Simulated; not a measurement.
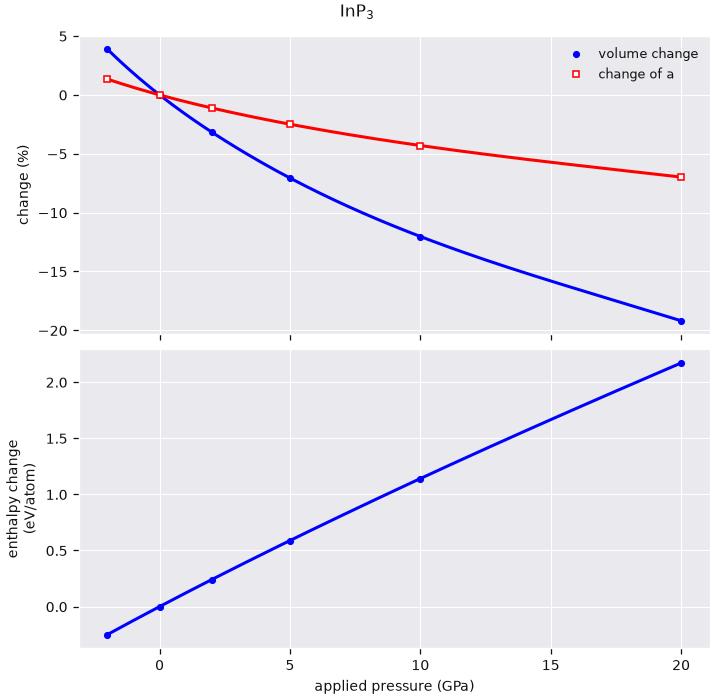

The plot gives the computed volume change, change of a and enthalpy change against applied pressure for InP₃, space group R-3m (No. 166).

Cell as given: a = 5.400 Å, b = 5.400 Å, c = 5.400 Å, α = 86.94°, β = 86.94°, γ = 86.95°; 8 atoms.

Method: volume, enthalpy and cell of a crystal along a series of hydrostatic pressures at zero temperature, keeping its symmetry; changes are against the given cell; the k mesh follows the cell and the gap; plane waves with PAW datasets, Γ-centred k mesh; energies extrapolated to zero smearing. Level: PBEsol, no spin polarisation.

- wave cutoff: 420 eV
- occupations: Gaussian
- k mesh at zero pressure: 6×6×6
- smearing width at zero pressure: 0.1 eV

The change of b equals the change of a; the change of c equals the change of a.

Q: How does the volume change vary with applied pressure?

A: It falls from 3.88 % at applied pressure −2 GPa to −19.19 % at 20 GPa.

Q: Read off the course of the change of a.

A: It falls from 1.34 % at applied pressure −2 GPa to −6.98 % at 20 GPa.

Timing: 6 timed runs behind this (inputs of 8 atoms) took 23 to 42 s of wall time each (median 34 s), on 2 threads of Arm Neoverse V1 or Intel Xeon 6975P-C (Granite Rapids). Of these: PBEsol cell relaxation, 23 s. The hosts were shared, and the program was a development build.
